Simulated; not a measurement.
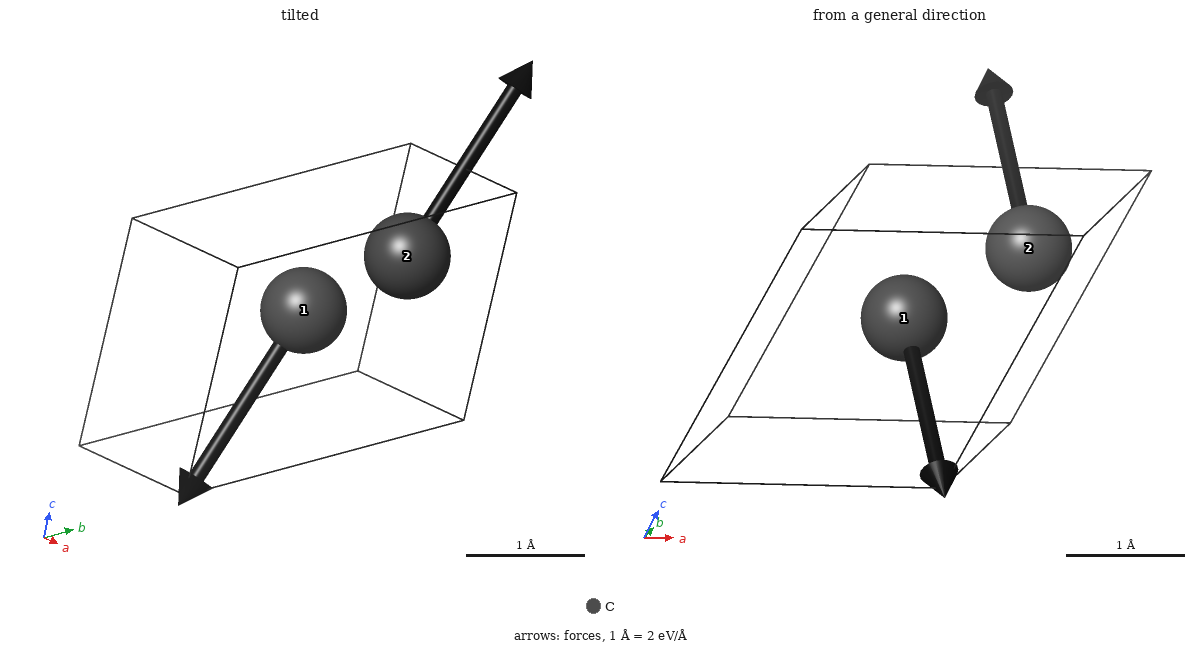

This spheres-only model is shown slightly off an axis and from a general direction. The frame is the simulation cell; atoms at its boundary are shown with their periodic copies. The arrows are the computed forces on the atoms.

System: C. Method: DFT PBE, scalar-relativistic, plane waves, PAW; a cutoff energy of 420 eV, k-points on a 12×12×12 grid, Gaussian smearing of 0.02 eV, no spin polarisation.

Q: Would an optimiser stop at this geometry?

A: No. The atoms still feel forces of up to about 3.3 eV/Å, far above a usual threshold of 0.01 to 0.03 eV/Å.

Q: Identify the atom with the maximum force.

A: C1 and C2, about 3.3 eV/Å.

The structure comes from a structure as deposited in the Crystallography Open Database. The cell was then strained or its atoms displaced on purpose. It went into a calculation with the program.

Timing: the PBE single point behind this (2 atoms in its input) needed 3.8 s on one thread (processor not recorded). The program was a development build.
